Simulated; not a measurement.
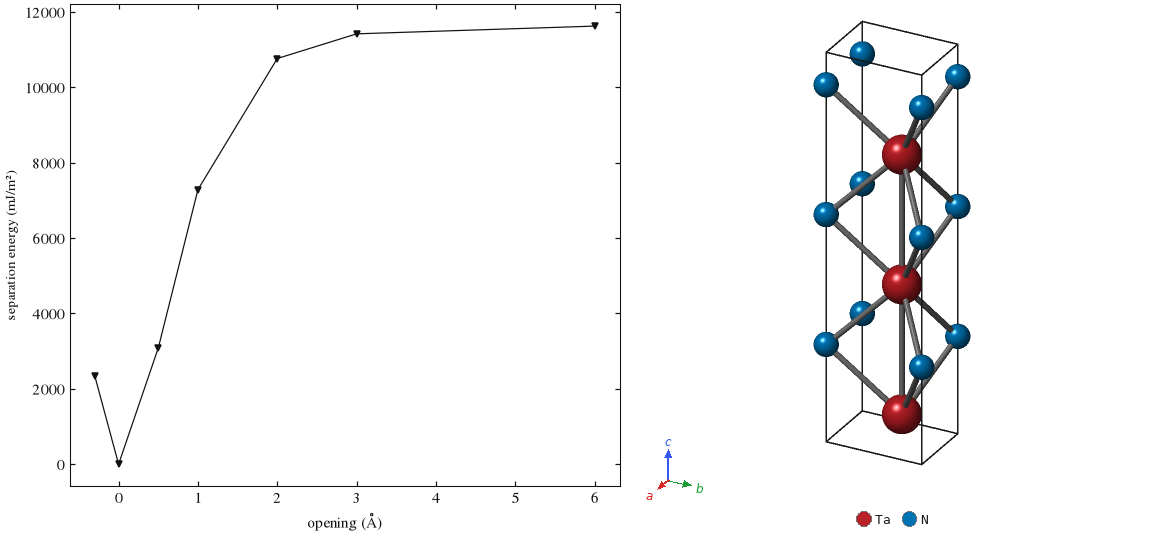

The plot gives the computed separation energy against opening for TaN, space group P-6m2 (No. 187). The cell is drawn beside the plot.

The given structure:
```yaml
crystal:
  lattice:
    - [-1.46808, -2.54278, 0.00000]
    - [1.46808, -2.54278, 0.00000]
    - [0.00000, 0.00000, 8.65386]
  atoms:
    - { symbol: Ta, position: [0.66667, 0.66667, 0.08332] }
    - { symbol: Ta, position: [0.66667, 0.66667, 0.41665] }
    - { symbol: Ta, position: [0.66667, 0.66667, 0.74998] }
    - { symbol: N, position: [0.00000, 0.00000, 0.91665] }
    - { symbol: N, position: [0.00000, 0.00000, 0.24998] }
    - { symbol: N, position: [0.00000, 0.00000, 0.58332] }
```

Calculation: rigid opening of a crystal across a plane by lengthening cell vector c along the normal, one cut a cell, unrelaxed, by plane-wave density functional theory with PAW datasets, free energies less that of the undisturbed cell; scalar-relativistic. Level: r2SCAN, no spin polarisation.

```json
{"setting": "wave cutoff", "value": "500 eV"}
{"setting": "k mesh", "value": "23×23×7"}
{"setting": "occupations", "value": "Gaussian"}
{"setting": "smearing width", "value": "0.15 eV"}
{"setting": "k shift", "value": "(0, 0, 0) (mesh steps)"}
{"setting": "start", "value": "relaxed"}
{"setting": "height of the cut", "value": "0 (fraction of cell vector c)"}
```

From this curve and the settings, what does the calculation give for the traction at the same points?

The traction goes from −177 GPa at opening −0.3 Å to 0 GPa at 6.0 Å, not monotonically, with a high of 92 GPa at 0.5 Å.

| opening (Å) | traction (GPa) |
| --- | --- |
| −0.3 | −177 |
| 0.0 | 0 |
| 0.5 | 92 |
| 1.0 | 66 |
| 2.0 | 14 |
| 3.0 | 3 |
| 6.0 | 0 |

Time and hardware: 7 of the runs behind this (r2SCAN single point; inputs of 6 atoms) needed 58 s to 2.8 min of wall time each (median 94 s), on 2 threads of Arm Neoverse V1. Launch command: `dft run input.yaml --threads 2 --pin off --max-ram 5120MiB --backend cpu --events-out ev --progress --plain --runs-dir out`. The hosts were shared with other jobs. The program was a development build.
